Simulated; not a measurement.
# Calculations on AlP

**1. Vibrations**

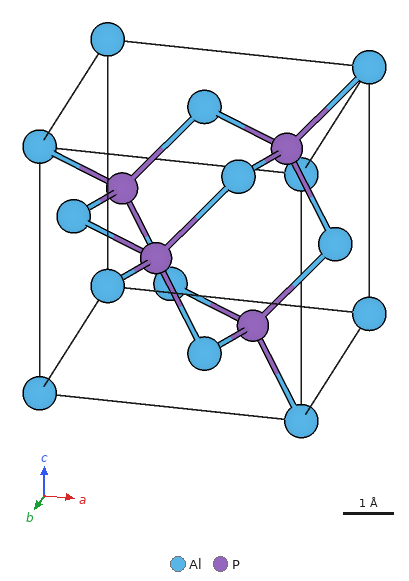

Normal modes of crystalline AlP, at the zone centre. The picture is a ball-and-stick view of the conventional cell (4 times the calculation's cell), seen from a free direction. Lengths and directions refer to the drawn axes.

These are results of DFT PBE, scalar-relativistic, plane waves, PAW, not measurements.

The input:
```yaml
crystal:
  lattice:
    - [0.0, 2.7538855109, 2.7538855109]
    - [2.7538855109, 0.0, 2.7538855109]
    - [2.7538855109, 2.7538855109, 0.0]
  atoms:
    - { symbol: Al, position: [0.0, 0.0, 0.0] }
    - { symbol: P, position: [0.75, 0.75, 0.75] }
basis:
  ecutwfc: 420
kpoints:
  mp_grid: { grid: [8, 8, 8] }
hamiltonian:
  xc: pbe
scf:
  occupations: { method: fixed }
output:
  eigenvalues: true
phonons:
  method: dfpt
  dielectric: true
  rigid_motions: translations
  eigenvectors: true
```

Run as
```bash
dft run input.yaml --threads 1 --pin off --max-ram 3072MiB --backend cpu --events-out ev --progress --plain --runs-dir out
```

Frequencies are those without the non-analytic (LO–TO) term.

**Which optical modes does it have, at what frequencies, and is it stable there?**

The calculation's cell holds 2 atoms, so there are 3 optical modes, in 1 level. The optical modes span T₂. No level is unstable.

```tsv
level	symmetry	frequency (cm⁻¹)	activity
1	T₂	427	infrared- and Raman-active
```

The modes drawn as arrows (one member of each degenerate set):

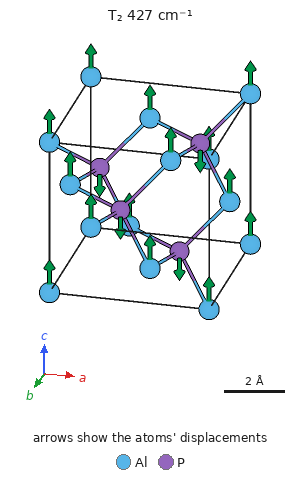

**2. Vibrations**

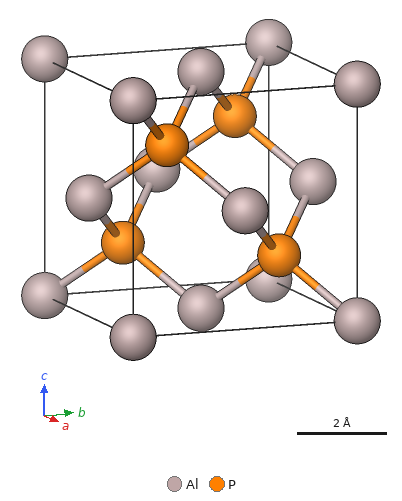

Normal modes of crystalline AlP at 0.98 times its rest volume, space group F-43m (No. 216), at the zone centre. A ball-and-stick model of the conventional cell (4 times the calculation's cell), seen slightly off an axis. Lengths and directions refer to the drawn axes.

Method: DFT PBE, scalar-relativistic, plane waves, PAW. Set-up: plane-wave cutoff 420 eV; k-point mesh 8 × 8 × 8; occupations fixed; no spin polarisation.

Frequencies are those without the non-analytic (LO–TO) term.

> List the optical modes.

The calculation's cell holds 2 atoms, so there are 3 optical modes, in 1 level. The optical modes span T₂. No level is unstable.

```csv
level,symmetry,frequency (cm⁻¹),activity
1,T₂,437,infrared- and Raman-active
```

The modes drawn as arrows (one member of each degenerate set):

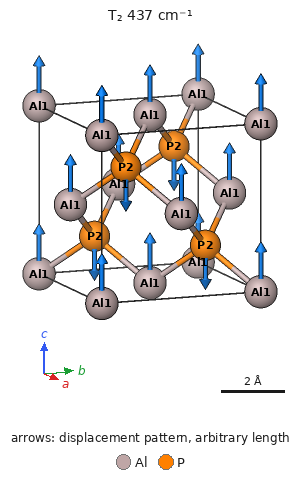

**3. One mode**

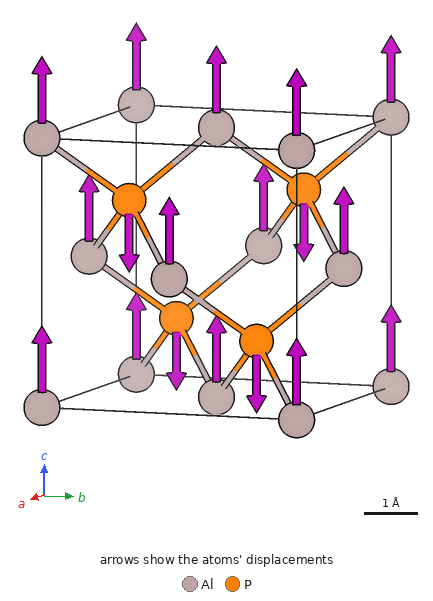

One vibrational mode of crystalline AlP relaxed at 20 GPa at the zone centre. The purple arrows are the displacements of the atoms (eigenvector over the root of the mass), of arbitrary overall length and sign. Style: ball-and-stick. Shown: the conventional cell (4 times the calculation's cell), slightly off an axis. Lengths and directions refer to the drawn axes.

All numbers below come from an electronic-structure code, DFT LDA, scalar-relativistic, plane waves, PAW. Set-up: plane-wave cutoff 420 eV; k-point mesh 10 × 10 × 10; occupations fixed; target pressure 20 GPa; no spin polarisation.

Frequencies are those without the non-analytic (LO–TO) term.

> Describe the mode and give its frequency.

This is the T₂ mode (triply degenerate; one member of the set is drawn) at 66.0 meV, the only optical level, infrared- and Raman-active by symmetry. The Al sublattice moves against the P sublattice, along c; the kinetic energy is shared as Al 53 %, P 47 %. Its infrared intensity is 22 (D/Å)²/amu for the set. The value is the transverse one; the longitudinal partner lies at 581 cm⁻¹.

**4. One mode**

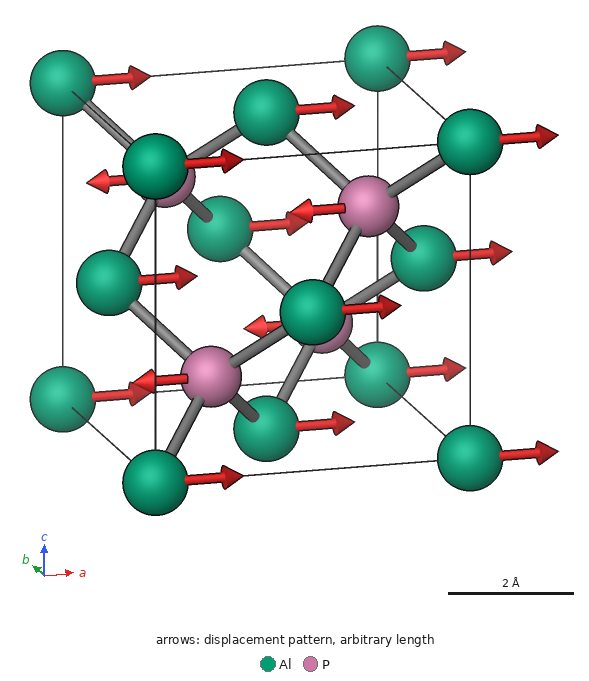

One vibrational mode of solid AlP relaxed at 15 GPa at the zone centre. Displacements are drawn as red arrows; their common scale and sign are arbitrary. The picture is a ball-and-stick view of the conventional cell (4 times the calculation's cell), seen from a free direction. Lengths and directions refer to the drawn axes.

Computed with DFT PBE, scalar-relativistic, plane waves, PAW. Settings: plane-wave cutoff 420 eV; k-point mesh 10 × 10 × 10; occupations fixed; target pressure 15 GPa; no spin polarisation.

Frequencies are those without the non-analytic (LO–TO) term.

Question: Describe the mode and give its frequency.

Answer: This is the T₂ mode (triply degenerate; one member of the set is drawn) at 62.2 meV, the only optical level, infrared- and Raman-active by symmetry. The Al sublattice moves against the P sublattice, along a; the kinetic energy is shared as Al 53 %, P 47 %. Its infrared intensity is 23 (D/Å)²/amu for the set. The value is the transverse one; the longitudinal partner lies at 554 cm⁻¹.

**5. Softest mode**

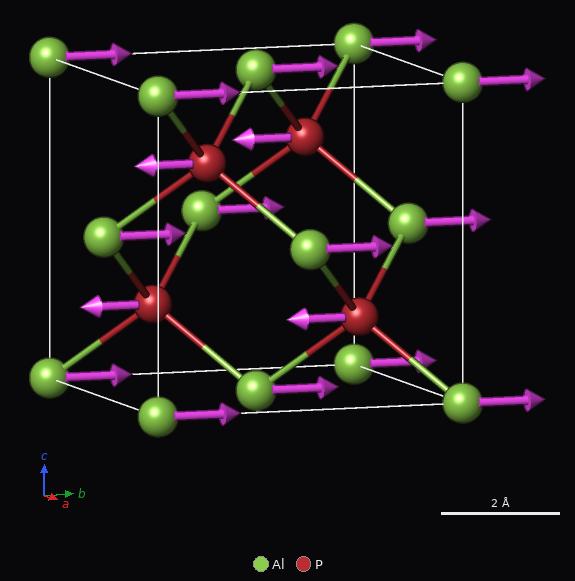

The lowest optical mode of a crystal of AlP relaxed at 1 GPa, space group F-43m (No. 216), at the zone centre. Displacements are drawn as pink arrows; their common scale and sign are arbitrary. A ball-and-stick model of the conventional cell (4 times the calculation's cell), seen slightly off an axis. Lengths and directions refer to the drawn axes.

Computed with DFT PBE, scalar-relativistic, plane waves, PAW.

The input:
```yaml
crystal:
  lattice:
    - [0.0, 2.743080554, 2.743080554]
    - [2.743080554, 0.0, 2.743080554]
    - [2.743080554, 2.743080554, 0.0]
  atoms:
    - { symbol: Al, position: [0.0, 0.0, 0.0] }
    - { symbol: P, position: [0.75, 0.75, 0.75] }
basis:
  ecutwfc: 420
kpoints:
  mp_grid: { grid: [8, 8, 8] }
hamiltonian:
  xc: pbe
scf:
  occupations: { method: fixed }
output:
  eigenvalues: true
phonons:
  method: dfpt
  dielectric: true
  rigid_motions: translations
  eigenvectors: true
```

Launched with:
```bash
dft run input.yaml --threads 1 --pin off --max-ram 3072MiB --backend cpu --events-out ev --progress --plain --runs-dir out
```

Frequencies are those without the non-analytic (LO–TO) term.

Q: Is this crystal at a minimum with respect to the drawn distortion?

A: Yes: this softest mode has a real frequency, and so have all others here. That speaks for this wave vector alone: the rest of the zone isn't judged here. This is the T₂ mode (triply degenerate; one member of the set is drawn) at 433 cm⁻¹, the only optical level, infrared- and Raman-active by symmetry. The Al sublattice moves against the P sublattice, along b; the kinetic energy is shared as Al 53 %, P 47 %. Its infrared intensity is 24 (D/Å)²/amu for the set. The value is the transverse one; the longitudinal partner lies at 488 cm⁻¹.

**6. Softest mode**

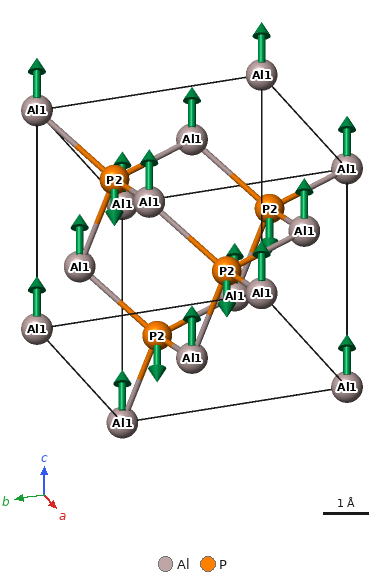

The lowest optical mode of a crystal of AlP relaxed at 8 GPa, space group F-43m (No. 216), at the zone centre. The green arrows give the relative displacements of the atoms. Style: ball-and-stick. Shown: the conventional cell (4 times the calculation's cell), from a free direction. Lengths and directions refer to the drawn axes.

Theory: DFT PBE, scalar-relativistic, plane waves, PAW. Set-up: plane-wave cutoff 420 eV; k-point mesh 10 × 10 × 10; occupations fixed; target pressure 8 GPa; no spin polarisation.

Frequencies are those without the non-analytic (LO–TO) term.

### Is the structure stable against all modes at this point?

Yes: this softest mode has a real frequency, and so have all others here. That speaks for this wave vector alone: the rest of the zone isn't judged here. This is the T₂ mode (triply degenerate; one member of the set is drawn) at 470 cm⁻¹, the only optical level, infrared- and Raman-active by symmetry. The Al sublattice moves against the P sublattice, along c; the kinetic energy is shared as Al 53 %, P 47 %. Its infrared intensity is 23 (D/Å)²/amu for the set. The value is the transverse one; the longitudinal partner lies at 524 cm⁻¹.

Wall time of the runs: PBE phonon run (5 runs), 11 to 19 s each; LDA phonon run, 46 s. They ran on one thread of various AMD EPYC and Intel Xeon processors. Each time covers all that its run computed. The hosts were shared with other jobs. The program was a development build.
